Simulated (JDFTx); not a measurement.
# MnSe (F-43m) in JDFTx: reference runs

Aim: a first look at MnSe with PBEsol, on the cell as given.

Everything below comes from runs of JDFTx 1.7.0 (patched build). Logs are shortened: lines on timing, memory, paths and dates and some standing lists are left out, and cuts for length are marked. The log counts tension as positive stress, the text compression.

## 1. The structure

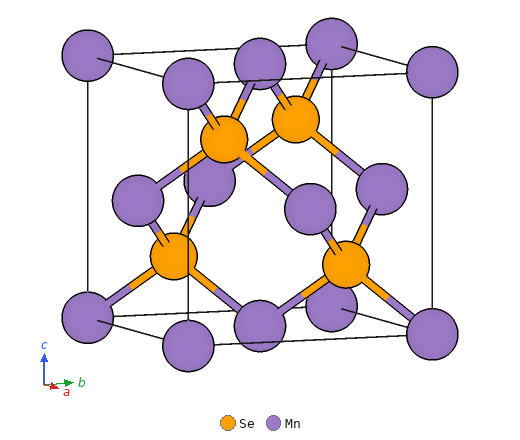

The structure, seen slightly off an axis (selenium orange, manganese light purple).

## 2. Single point, PBEsol, collinear spin, ferromagnetic start

The input, MnSe.in:

```
lattice \
    0.0000000000     5.4991030227     5.4991030227 \
    5.4991030227     0.0000000000     5.4991030227 \
    5.4991030227     5.4991030227     0.0000000000
coords-type Lattice
ion Se     0.7500000000     0.7500000000     0.7500000000 1
ion Mn     0.0000000000     0.0000000000     0.0000000000 1

ion-species pseudo/Se.upf
ion-species pseudo/Mn.upf
elec-cutoff 48 384
elec-ex-corr gga-PBEsol
kpoint-folding 8 8 8
elec-smearing Fermi 0.0018374661
elec-n-bands 25
spintype z-spin
initial-magnetic-moments Mn 4
elec-initial-magnetization 4 no
electronic-SCF nIterations 100 energyDiffThreshold 1e-09
electronic-minimize nIterations 30 energyDiffThreshold 1e-7
converge-empty-states yes
forces-output-coords Cartesian

dump-name run.$VAR
dump End Ecomponents EigStats BandEigs Kpoints Forces Stress ElecDensity Dtot
```

Potentials or basis: PseudoDojo-SR-PBEsol-0.4.1-standard with smoothed tails.

Launch:

```console
> jdftx -c 1 -i MnSe.in -o MnSe.out
```

The program printed:

```text
*************** JDFTx 1.7.0 (patched build) ***************

Input parsed successfully to the following command list (including defaults):
[... the input with its defaults ...]

---------- Setting up symmetries ----------

Found 48 point-group symmetries of the bravais lattice
Found 24 space-group symmetries with basis
Applied RMS atom displacement 0 bohrs to make symmetries exact.

---------- Initializing the Grid ----------
R =
[            0       5.4991       5.4991  ]
[       5.4991            0       5.4991  ]
[       5.4991       5.4991            0  ]
unit cell volume = 332.587
G =
[  -0.571292   0.571292   0.571292  ]
[   0.571292  -0.571292   0.571292  ]
[   0.571292   0.571292  -0.571292  ]
Minimum fftbox size, Smin = [  72  72  72  ]
Chosen fftbox size, S = [  72  72  72  ]

---------- Initializing tighter grid for wavefunction operations ----------
R =
[            0       5.4991       5.4991  ]
[       5.4991            0       5.4991  ]
[       5.4991       5.4991            0  ]
unit cell volume = 332.587
G =
[  -0.571292   0.571292   0.571292  ]
[   0.571292  -0.571292   0.571292  ]
[   0.571292   0.571292  -0.571292  ]
Minimum fftbox size, Smin = [  52  52  52  ]
Chosen fftbox size, S = [  54  54  54  ]

---------- Exchange Correlation functional ----------
Initalized PBEsol GGA exchange.
Initalized PBEsol GGA correlation.

---------- Setting up pseudopotentials ----------
Width of ionic core gaussian charges (only for fluid interactions / plotting) set to 0

Reading pseudopotential file 'pseudo/Se.upf':
  'Se' pseudopotential, 'PBESOL' functional
  Generated using ONCVPSP code by D. R. Hamann
  16 valence electrons, 3 orbitals, 6 projectors, 1001 radial grid points, with lMax = 2
    3D    l: 2   occupation: 10.0   eigenvalue: -1.952113
    4S    l: 0   occupation:  2.0   eigenvalue: -0.635470
    4P    l: 1   occupation:  4.0   eigenvalue: -0.239251
  Core radius for overlap checks: 1.83 bohrs.

Reading pseudopotential file 'pseudo/Mn.upf':
  'Mn' pseudopotential, 'PBESOL' functional
  Generated using ONCVPSP code by D. R. Hamann
  15 valence electrons, 4 orbitals, 6 projectors, 1001 radial grid points, with lMax = 2
    3S    l: 0   occupation:  2.0   eigenvalue: -3.147368
    3P    l: 1   occupation:  6.0   eigenvalue: -2.002196
    3D    l: 2   occupation:  5.0   eigenvalue: -0.249683
[... 26 lines left out ...]
Mn (M=4) pseudo-atom majority spin occupations:   s ( 1 0.5 )  p ( 3 )  d ( 5 )
Mn (M=4) pseudo-atom minority spin occupations:   s ( 1 0 )  p ( 3 )  d ( 1.5 )
	FillingsUpdate:  mu: +0.975787144  nElectrons: 31.000000  magneticMoment: [ Abs: 0.27040  Tot: +0.26984 ]
LCAOMinimize: Iter:   0  F: -207.5156851601788617  |grad|_K:  1.414e-02  alpha:  1.000e+00
	FillingsUpdate:  mu: +0.954902359  nElectrons: 31.000000  magneticMoment: [ Abs: 0.36173  Tot: +0.36156 ]
LCAOMinimize: Iter:   1  F: -208.1771949710079639  |grad|_K:  1.276e-02  alpha:  9.191e-02  linmin: -7.508e-02  cgtest:  9.691e-01
LCAOMinimize: Encountered beta<0, resetting CG.
[... 32 lines of inner loops ...]
LCAOMinimize: Iter:  12  F: -215.2083338328607169  |grad|_K:  1.186e-06  alpha:  6.823e-01  linmin:  1.677e-04  cgtest: -6.117e-02
	FillingsUpdate:  mu: +0.337611018  nElectrons: 31.000000  magneticMoment: [ Abs: 4.96388  Tot: +4.96388 ]
LCAOMinimize: Iter:  13  F: -215.2083338456276920  |grad|_K:  2.509e-07  alpha:  5.016e-01  linmin: -1.807e-04  cgtest:  3.216e-02
LCAOMinimize: Converged (|Delta F|<1.000000e-06 for 2 iters).

-------- Electronic minimization -----------
Will mix electronic density at each iteration.
	FillingsUpdate:  mu: +0.337611018  nElectrons: 31.000000  magneticMoment: [ Abs: 4.96388  Tot: +4.96388 ]
	FillingsUpdate:  mu: +0.318859370  nElectrons: 31.000000  magneticMoment: [ Abs: 4.96388  Tot: +4.96388 ]
SCF: Cycle:  0   F: -215.258118743233098   dF: -4.978e-02   |Residual|: 1.111e-01   |deigs|: 1.320e-01
	FillingsUpdate:  mu: +0.308870917  nElectrons: 31.000000  magneticMoment: [ Abs: 4.84210  Tot: +4.84178 ]
SCF: Cycle:  1   F: -215.264319686680693   dF: -6.201e-03   |Residual|: 4.159e-02   |deigs|: 2.045e-02
	FillingsUpdate:  mu: +0.309123499  nElectrons: 31.000000  magneticMoment: [ Abs: 4.85203  Tot: +4.85182 ]
SCF: Cycle:  2   F: -215.265365802575445   dF: -1.046e-03   |Residual|: 1.534e-02   |deigs|: 6.125e-03
	FillingsUpdate:  mu: +0.309792050  nElectrons: 31.000000  magneticMoment: [ Abs: 4.88436  Tot: +4.88434 ]
SCF: Cycle:  3   F: -215.265453673472365   dF: -8.787e-05   |Residual|: 5.752e-03   |deigs|: 1.982e-03
	FillingsUpdate:  mu: +0.309920663  nElectrons: 31.000000  magneticMoment: [ Abs: 4.89474  Tot: +4.89460 ]
SCF: Cycle:  4   F: -215.265456731245621   dF: -3.058e-06   |Residual|: 2.338e-03   |deigs|: 2.947e-04
	FillingsUpdate:  mu: +0.310061807  nElectrons: 31.000000  magneticMoment: [ Abs: 4.89359  Tot: +4.89352 ]
SCF: Cycle:  5   F: -215.265457842931454   dF: -1.112e-06   |Residual|: 7.391e-04   |deigs|: 2.500e-04
	FillingsUpdate:  mu: +0.310130108  nElectrons: 31.000000  magneticMoment: [ Abs: 4.89195  Tot: +4.89186 ]
SCF: Cycle:  6   F: -215.265458072082822   dF: -2.292e-07   |Residual|: 2.818e-04   |deigs|: 1.013e-04
	FillingsUpdate:  mu: +0.310139995  nElectrons: 31.000000  magneticMoment: [ Abs: 4.89190  Tot: +4.89182 ]
SCF: Cycle:  7   F: -215.265458128005321   dF: -5.592e-08   |Residual|: 1.580e-04   |deigs|: 5.833e-05
	FillingsUpdate:  mu: +0.310161096  nElectrons: 31.000000  magneticMoment: [ Abs: 4.89192  Tot: +4.89183 ]
SCF: Cycle:  8   F: -215.265458155453672   dF: -2.745e-08   |Residual|: 4.503e-05   |deigs|: 6.858e-05
	FillingsUpdate:  mu: +0.310164114  nElectrons: 31.000000  magneticMoment: [ Abs: 4.89194  Tot: +4.89185 ]
SCF: Cycle:  9   F: -215.265458161911823   dF: -6.458e-09   |Residual|: 2.068e-05   |deigs|: 4.982e-05
	FillingsUpdate:  mu: +0.310164459  nElectrons: 31.000000  magneticMoment: [ Abs: 4.89194  Tot: +4.89185 ]
SCF: Cycle: 10   F: -215.265458165165683   dF: -3.254e-09   |Residual|: 1.452e-05   |deigs|: 6.221e-05
	FillingsUpdate:  mu: +0.310165654  nElectrons: 31.000000  magneticMoment: [ Abs: 4.89193  Tot: +4.89184 ]
SCF: Cycle: 11   F: -215.265458165906381   dF: -7.407e-10   |Residual|: 4.405e-06   |deigs|: 4.268e-05
	FillingsUpdate:  mu: +0.310165356  nElectrons: 31.000000  magneticMoment: [ Abs: 4.89193  Tot: +4.89185 ]
SCF: Cycle: 12   F: -215.265458166324208   dF: -4.178e-10   |Residual|: 2.911e-06   |deigs|: 1.320e-04
SCF: Converged (|Delta E|<1.000000e-09 for 2 iters).

Setting wave functions to eigenvectors of Hamiltonian
Converging empty states (this may take a while): |deigs|: 2.607e-04

# Stress tensor in Cartesian coordinates [Eh/a0^3]:
[  1.43145e-06            0            0  ]
[            0  1.43145e-06            0  ]
[            0            0  1.43145e-06  ]

# Ionic positions in lattice coordinates:
ion Se   0.750000000000000   0.750000000000000   0.750000000000000 1
ion Mn   0.000000000000000   0.000000000000000   0.000000000000000 1

# Forces in Cartesian coordinates:
force Se  -0.000000000000000  -0.000000000000000   0.000000000000000 1
force Mn  -0.000000000000000   0.000000000000000  -0.000000000000000 1

# Energy components:
   Eewald =     -117.7577466984059100
       EH =       76.2652557837502343
     Eloc =     -213.0830531977215969
      Enl =      -60.0783663971961985
      Exc =      -42.1685111723014998
 Exc_core =       14.6451839874839127
       KE =      126.9120446868539887
-------------------------------------
     Etot =     -215.2651930075370785
       TS =        0.0002651587871400
-------------------------------------
        F =     -215.2654581663242084

IonicMinimize: Iter:   0  F: -215.265458166324208  |grad|_K:  1.052e-35
IonicMinimize: Converged (|grad|_K<1.000000e-04).

#--- Lowdin population analysis ---
# oxidation-state Se -0.841
# magnetic-moments Se +0.235
# oxidation-state Mn +1.000
# magnetic-moments Mn +4.573

Dumping 'run.eigStats' ...
	eMin: -2.689665 at state 0 ( [ +0.000000 +0.000000 +0.000000 ] spin 1 )
	HOMO: +0.310099 at state 56 ( [ +0.125000 +0.500000 -0.375000 ] spin -1 )
	mu  : +0.310165
	LUMO: +0.310650 at state 57 ( [ +0.250000 +0.500000 -0.250000 ] spin -1 )
	eMax: +0.871304 at state 46 ( [ +0.000000 +0.375000 +0.375000 ] spin -1 )
	HOMO-LUMO gap: +0.000551
	Optical gap  : +0.023031 at state 56 ( [ +0.125000 +0.500000 -0.375000 ] spin -1 )
Done!
```

It took 9.6 min on 1 thread of Arm Neoverse V2, shared host; peak memory 0.38 GiB.

Results:

- Free energy: -5857.6715 eV
- Pressure: 0.0 GPa
- Band gap on the k mesh: none (metal or under the smearing width)
- Net moment: 4.89 μB per cell
- Absolute moment: 4.89 μB per cell
- Site moments: Se +0.23; Mn +4.57 μB
- Loewdin charges: Se -0.84; Mn +1.00 e

Levels at points of the mesh, in eV from the Fermi level:
Spin up:
```
           k point  band 16  band 17  band 18  band 19  band 20
(0.00, 0.00, 0.00)     0.30     0.30     0.30     0.55     5.40
(0.00, 0.00, 0.50)    -3.07    -0.76    -0.76     2.42     5.86
(0.00, 0.50, 0.50)    -2.90    -2.22    -2.22     2.32     3.80
```
Spin down:
```csv
k point,band 11,band 12,band 13,band 14,band 15,band 16
"(0.00, 0.00, 0.00)",-2.96,-2.96,-2.96,0.78,0.78,1.49
"(0.00, 0.00, 0.50)",-5.01,-2.91,-2.91,0.79,0.88,0.88
"(0.00, 0.50, 0.50)",-4.91,-3.08,-3.08,-0.02,0.74,1.12
```

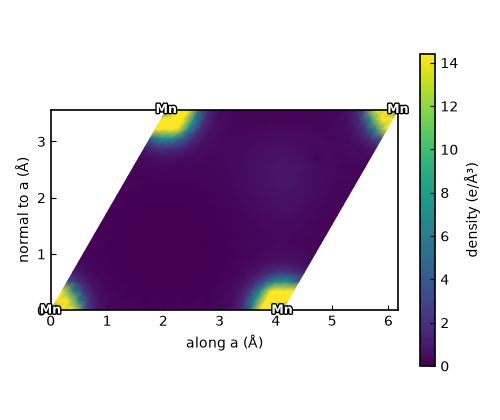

Electron density as the program wrote it (valence pseudo-density on the plane-wave grid) in the ac plane at y = 0.000 (fractional), which holds Mn.

Caveat: the atomic charges don't sum to the cell's charge; only a ferromagnetic start was run, and an antiferromagnetic order may lie lower in energy. With open d or f shells a metallic result of PBEsol can be an artefact of self-interaction; +U or a hybrid may open a gap.
